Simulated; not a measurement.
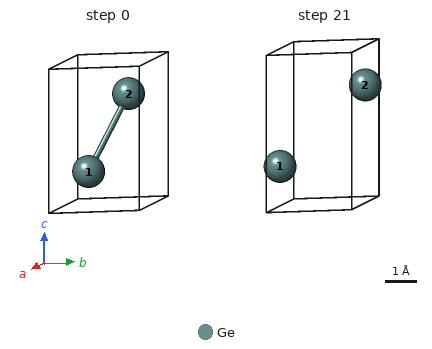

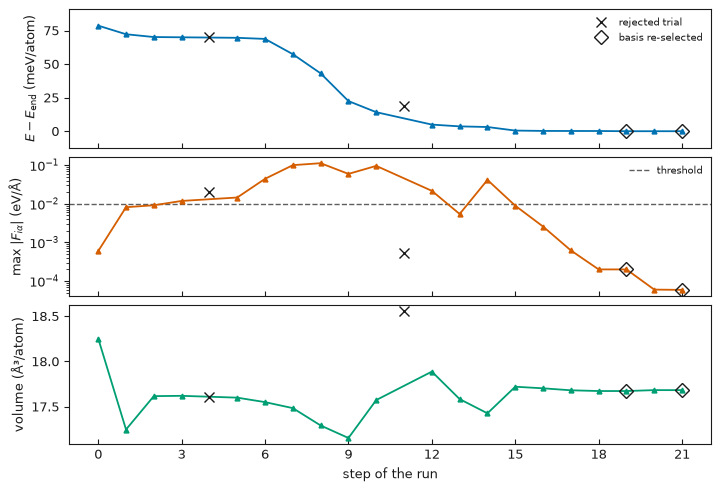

First and last geometry of a relaxation of crystalline Ge (set up in Cmcm), with the history of the run. Style: ball-and-stick. Shown: the cell of the calculation, reduced to other axes, slightly off an axis. Lengths and directions refer to the drawn axes.

The run lets cell and atoms move.

These are results of an electronic-structure code, Kohn-Sham DFT of a periodic cell, PBEsol with D3(BJ), built-in PAW, not measurements.

Input
```yaml
crystal:
  lattice:
    - [1.488052925, -2.59468961, 0.0]
    - [1.488052925, 2.59468961, 0.0]
    - [0.0, 0.0, 4.72759579]
  atoms:
    - { symbol: Ge, position: [0.33344663, 0.66655337, 0.25] }
    - { symbol: Ge, position: [0.66655337, 0.33344663, 0.75] }
hamiltonian:
  xc: pbesol
  pseudopotentials: { kind: paw }
  dispersion: d3bj
kpoints:
  mp_grid: { grid: [10, 10, 6] }
scf:
  occupations: { method: fermi_dirac, width: 0.05 }
output:
  forces: true
  stress: true
  eigenvalues: true
relax:
  f_tol: 0.01
  max_steps: 40
  cell: { stress_tol: 0.05 }
```

Launched with:
```bash
dft run input.yaml --threads 2 --pin off --max-ram 5632MiB --backend cpu --events-out ev --progress --plain --runs-dir out
```

Did the run converge, and what did it change?

It converged. After 17 accepted moves (21 points after the start) the energy has fallen by 78.6 meV per atom. Largest force component: 0.0006 eV/Å at the start, under 0.0001 eV/Å at the end. The pressure goes from −2.57 to 0.00 GPa. The line search rejected the trial steps at points 4, 11 of the run, counted from 0. The SCF was repeated twice at an unchanged geometry on a basis and grid sized afresh for the cell, which shifted the energy by 0.2 meV per atom at most. The largest moves relative to the cell, 0.81 Å, are those of Ge1 and Ge2. Ge1 goes along [−1 −2 0]. Cell: a 2.976 → 2.814 Å (−5.4 %), b 2.991 → 2.814 Å (−5.9 %), c 4.728 → 5.157 Å (+9.1 %), γ 119.8° → 120.0°. Volume −3.1 %. Near-neighbour distances that change, for instance: Ge1–Ge2 2.924 → 3.817 Å, Ge1–Ge2 (another image) 2.928 → 2.579 Å, Ge1–Ge1 2.991 → 2.814 Å. Within 0.06 Å the space group is P6_3/mmc at the start and P6/mmm at the end; at a tighter tolerance it can be lower.

```tsv
step	E − E(0), meV/atom	largest force component, eV/Å	pressure, GPa	volume, Å³/atom	note
0	0.00	0.0006	-2.57	18.253	
1	-6.41	0.0082	1.82	17.248	
2	-8.49	0.0092	-0.02	17.617	
3	-8.68	0.0119	-0.07	17.620	
4	-8.49	0.0208	-0.08	17.607	rejected
5	-9.06	0.0146	-0.04	17.600	
6	-9.88	0.0444	0.13	17.550	
7	-21.26	0.1003	0.69	17.484	
8	-35.54	0.1128	1.80	17.292	
9	-56.17	0.0596	3.20	17.154	
10	-64.45	0.0961	0.86	17.573	
11	-60.09	0.0005	-3.33	18.554	rejected
12	-73.69	0.0217	-0.69	17.888	
13	-75.02	0.0055	0.56	17.584	
14	-75.49	0.0416	1.31	17.427	
15	-78.15	0.0090	-0.22	17.721	
16	-78.41	0.0026	-0.16	17.703	
17	-78.45	0.0006	-0.05	17.681	
18	-78.47	0.0002	0.00	17.673	
19	-78.62	0.0002	0.06	17.673	same geometry, new basis
20	-78.63	0.0001	0.00	17.683	
21	-78.63	0.0001	0.00	17.683	same geometry, new basis
```

A run of the PBEsol+D3(BJ) cell relaxation behind this (2 atoms in its input) took 49 s (wall time) on 2 threads of Arm Neoverse V1, with a peak memory of 0.37 GiB. The host was shared with other jobs. The program was a development build.
